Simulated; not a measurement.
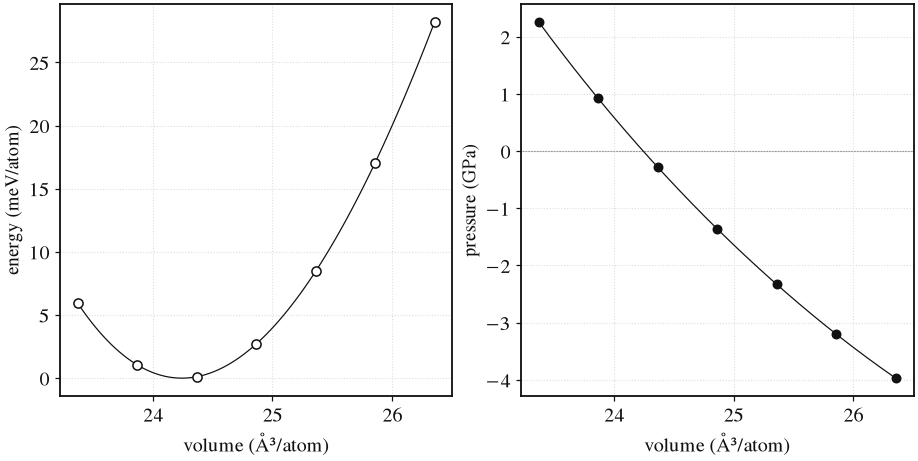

Plotted: energy and pressure against volume for SnS, space group Cmcm (No. 63).

Starting cell:
```xyz
4
Lattice="2.0740 -5.7400 0.0000 2.0740 5.7400 0.0000 0.0000 0.0000 4.1770" Properties=species:S:1:pos:R:3 pbc="T T T"
Sn    2.0740    4.3624    3.1327
Sn    2.0740   -4.3624    1.0442
S     2.0740    1.7335    3.1327
S     2.0740   -1.7335    1.0442
```

Calculation: plane-wave DFT, no spin polarisation; energies at scaled volumes of the given cell, shape and fractions fixed, counted from the fit's minimum, third-order Birch-Murnaghan fit. Level: PBE.

```tsv
setting	value
k mesh	7×7×7
occupations	Fermi–Dirac
smearing width	0.05 eV
potentials	built-in PAW
wave cutoff	420 eV
density cutoff	1680 eV
```

### How stiff is the solid, and where is its volume at rest?

A third-order Birch–Murnaghan fit gives V0 = 24.24 Å³/atom, B0 = 57 GPa and B′ = 4.3.

### What does the pressure do across the range?

It falls from 2.26 GPa at volume 23.37 Å³/atom to −3.97 GPa at 26.35 Å³/atom, and changes sign near 24.25 Å³/atom.

Caveats: the atomic fractions, and in a volume scan the shape, are frozen while scaling, which makes layered, chain and framework solids too stiff.

Run time: the PBE equation of state behind this (4 atoms in its input) took 40 s on 2 threads of Arm Neoverse V1. The host was shared, so the time is rough. The program was a development build.
